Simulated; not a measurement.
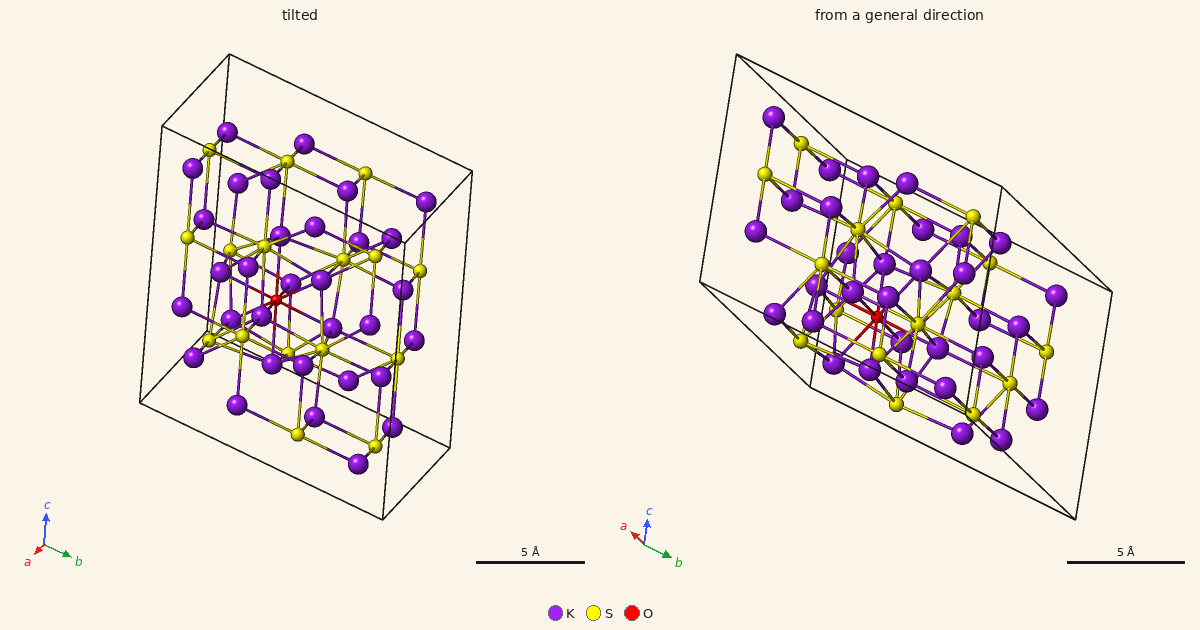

Drawn in the ball-and-stick manner and seen slightly off an axis and from a general direction. The supercell is drawn as a box. The host is K2S, in a cell of 48 sites, and the cell carries a charge of -1.

> Which defect is modelled here, and what are its neighbours?

An interstitial oxygen atom. It is bonded to eight K in a cubic arrangement at about 3.0 Å.

Run with DFT PBE, scalar-relativistic, plane waves, PAW and these settings: a basis cut at 420 eV, Brillouin-zone sampling on a 2×2×2 mesh, Gaussian smearing of 0.01 eV, collinear spins.

> Does the cell have a net magnetic moment?

Yes, a net moment of 1.0 μB per cell in this solution.

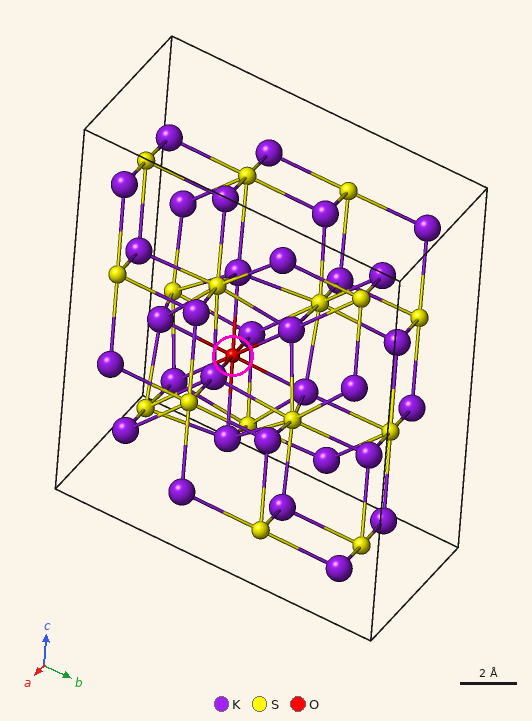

The same cell with a ring at the defect's site.

The atoms were relaxed in the host's cell with DFT PBE, scalar-relativistic, plane waves, PAW.

Time and hardware: the PBE relaxation behind this (49 atoms in its input) took 5.3 min on 4 threads of Arm Neoverse V1, with a peak memory of 4.8 GiB. The machine was shared, so the time is rough. The program was a development build.
